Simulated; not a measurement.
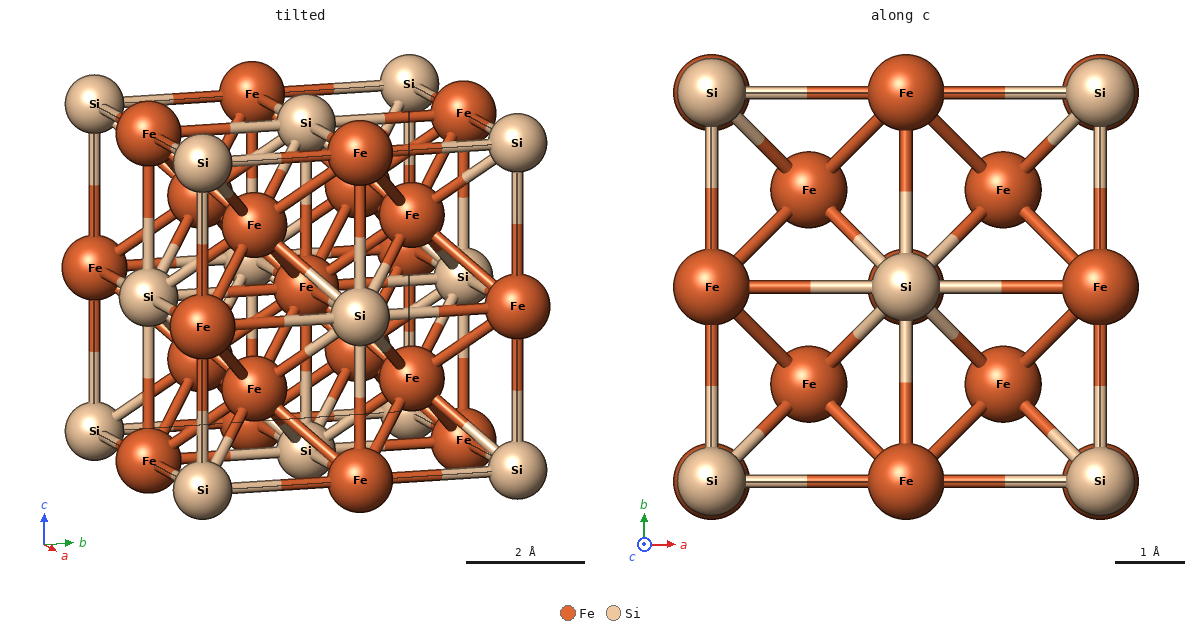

Ball-and-stick drawing of the structure, looking slightly off an axis and along the c axis. The conventional unit cell is outlined; an atom on or near a face, edge or corner is repeated at each equivalent position. Cell: a = 5.67 Å, b = 5.67 Å, c = 5.67 Å, α = 90.00°, β = 90.00°, γ = 90.00°.

The picture shows a structure as deposited in the Crystallography Open Database, scaled to 101.4 % of the listed volume; the geometry isn't optimised. A calculation with the program used it as input.

Question: In words:

Answer: The material is Fe3Si. Space group Fm-3m (No. 225), lattice face-centred cubic. It belongs to the family called D0₃ (BiF₃ or Fe₃Al type). In the cell are 12 Fe, 4 Si, which makes 4 formula units. Taking every contact within bonding distance, one finds Fe 8 to 14 (mean 10.0) and Si 14. Some metal-metal contacts may not be counted.

Run with DFT, PAW plane waves, r2SCAN and these settings: a 500 eV plane-wave basis, k-points about 0.32 Å⁻¹ apart, Fermi-Dirac smearing of 0.1 eV, collinear spins.

Question: Which atoms carry magnetic moments in this run, and how do they order?

Answer: The state reached is ferromagnetic. Sizes: Fe 2.3 to 2.7 μB; net moment 13.9 μB in the run's cell of 8 atoms.

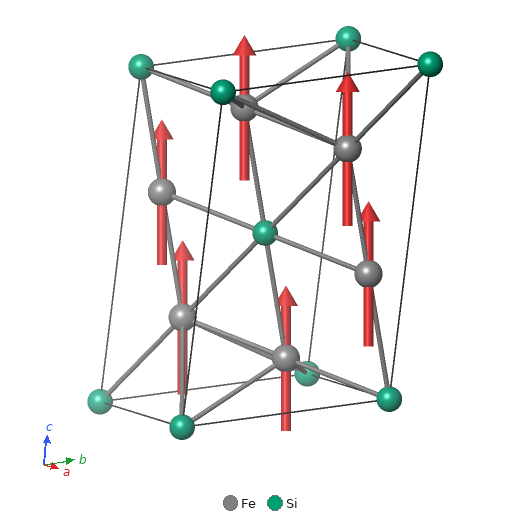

Site moments above 0.25 μB as arrows, small induced ones on non-metal atoms left out (red along the largest or up, blue against, purple across). The run's cell of 8 atoms is drawn in a reduced setting, so axes and origin can differ from the first picture.

Question: Does it come out as a metal, or with a gap?

Answer: No gap: in this calculation bands cross the Fermi level.

Question: What are the atomic charges by Bader's partition?

Answer: Fe 0.00 to +0.21 e; Si -0.21 e.

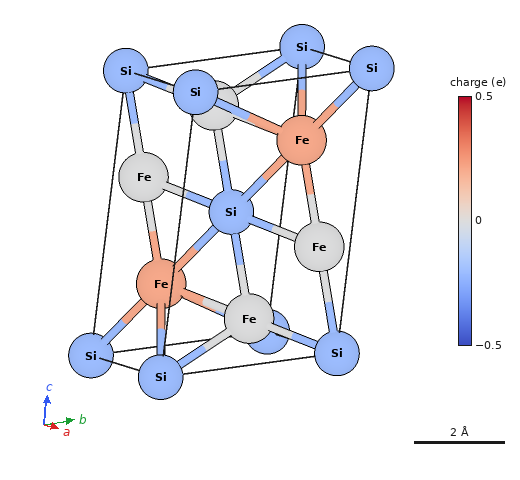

The atoms coloured by those charges. The run's cell of 8 atoms is drawn in a reduced setting, so axes and origin can differ from the first picture.

Question: Does the calculation find this structure at rest?

Answer: No. All forces vanish to within 0.01 eV/Å. The pressure is -2.9 GPa, so the cell would contract.

Time and hardware: the run behind this (8 atoms in its input) needed 8.3 min of wall time on one thread (processor not recorded). The program was a development build.
